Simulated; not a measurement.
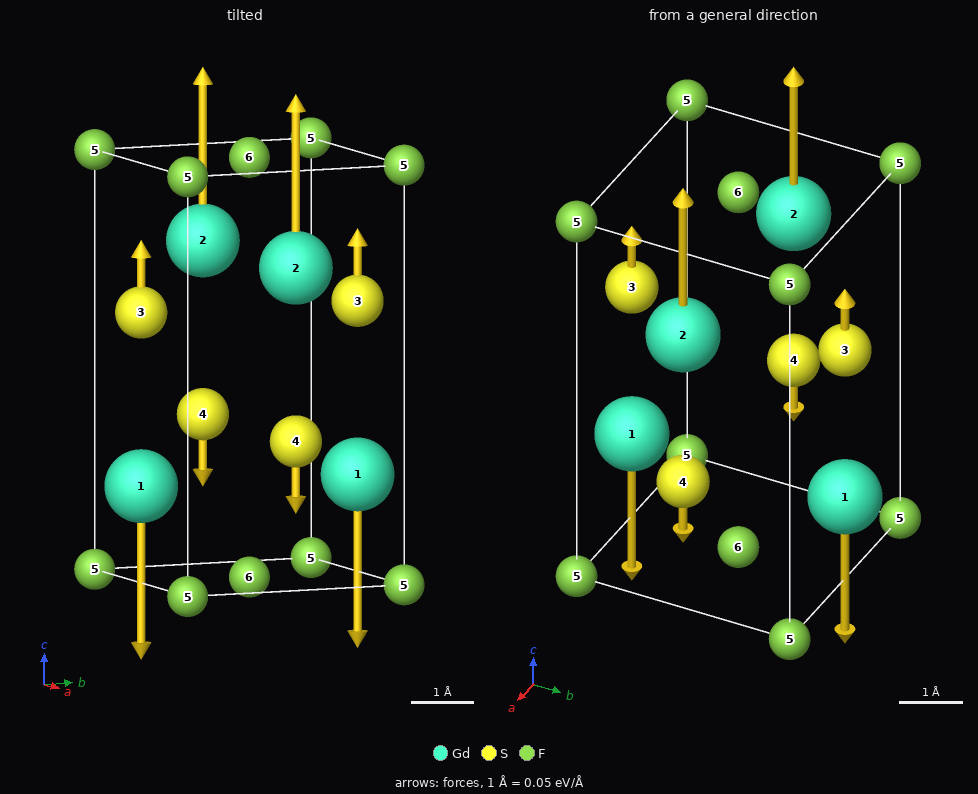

Drawn in the spheres-only manner and seen slightly off an axis and from a general direction. Lines trace the edges of the simulation cell. The arrows are the computed forces on the atoms.

System: GdSF. Level of theory and settings: unnamed code, DFT HSE06, scalar-relativistic, plane waves, PAW, a kinetic-energy cutoff of 420 eV, a 4×4×4 sampling of the Brillouin zone, Gaussian smearing of 0.05 eV, collinear spins.

> Has this structure been optimised to equilibrium?

No. The atoms still feel forces of up to about 0.11 eV/Å, above a usual threshold of 0.01 to 0.03 eV/Å.

> Which atom has the biggest force on it?

Gd1 and Gd2, about 0.11 eV/Å.

It goes back to a structure as deposited in the Crystallography Open Database. Earlier steps of the study may have refined or changed the cell and positions. It was run through an electronic-structure code as a DFT input.

The HSE06 single point behind this (6 atoms in its input) needed 9.9 min (wall time) on 4 threads of Arm Neoverse V1, with a peak memory of 2.2 GiB. The host was shared, so the time is rough. The program was a development build.
